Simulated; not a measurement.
Consider LaB2Rh3.

```
La B Rh
1.0
     5.49070    0.00000   -3.17374
    -2.74535   -4.75508   -3.17374
    -2.74535    4.75508   -3.17374
La B Rh
3 6 9
Direct
  0.00000 0.00000 0.00000
  0.66667 0.66667 0.66667
  0.33333 0.33333 0.33333
  0.66667 0.33333 0.00000
  0.33333 0.00000 0.66667
  0.00000 0.66667 0.33333
  0.00000 0.33333 0.66667
  0.66667 0.00000 0.33333
  0.33333 0.66667 0.00000
  0.50000 0.00000 0.00000
  0.16667 0.66667 0.66667
  0.83333 0.33333 0.33333
  0.66667 0.16667 0.66667
  0.33333 0.83333 0.33333
  0.00000 0.50000 0.00000
  0.33333 0.33333 0.83333
  0.00000 0.00000 0.50000
  0.66667 0.66667 0.16667
```

Space group P6/mmm; computed without spin polarisation.

Theory: DFT PBE, scalar-relativistic, plane waves, PAW.

**Predict the valence pseudo-density and electron localisation function between the atoms.**

B–Rh (2.24 Å): ρ at the midpoint is about 0.57 e/Å³, with its minimum of 0.51 e/Å³ about 1.0 Å from B; the ELF peaks at about 0.70 in the valence shell of B, 0.7 Å from its nucleus, and is about 0.30 at the midpoint.
La–B (3.17 Å): the density is about 0.14 e/Å³ at the midpoint; the ELF is about 0.10 at the midpoint (no localised pair shows between them).
La–Rh (3.17 Å): the density is about 0.19 e/Å³ at the midpoint; the ELF is about 0.15 at the midpoint (no shared electron pair shows on this line).

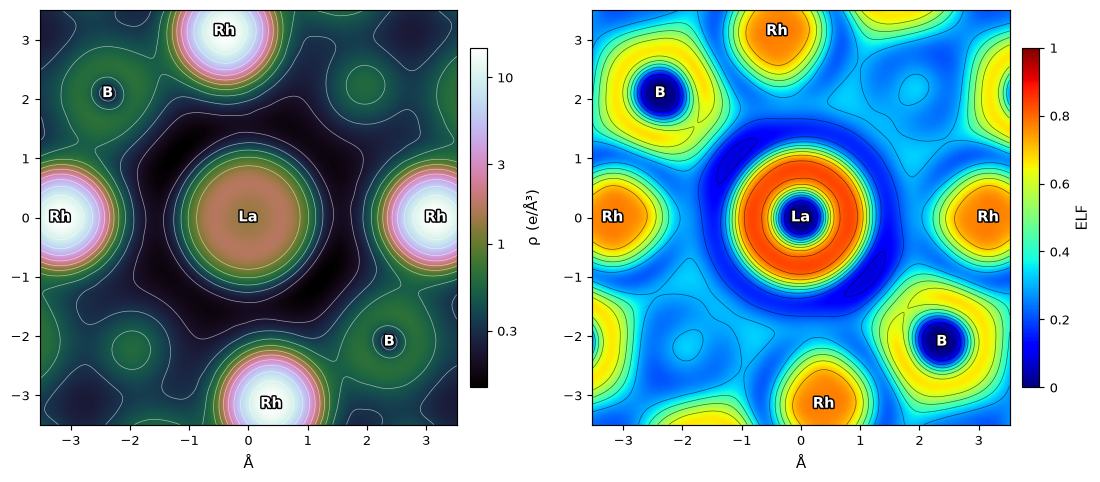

Computed valence pseudo-density and electron localisation function on the (010) plane of the calculation cell, in this order. 

Core electrons are frozen (PAW), and the valence fields are smoothed inside the atomic spheres.

Timing: the PBE single point behind this (18 atoms in its input) took 4.3 s of wall time on 8 threads of Arm Neoverse V1, with a peak memory of 1.5 GiB. The command was `dft run input.yaml --threads 8 --pin off --max-ram 14336MiB --backend cpu --events-out ev --progress --plain --runs-dir out`. The host was shared, so the time is rough. The program was a development build.
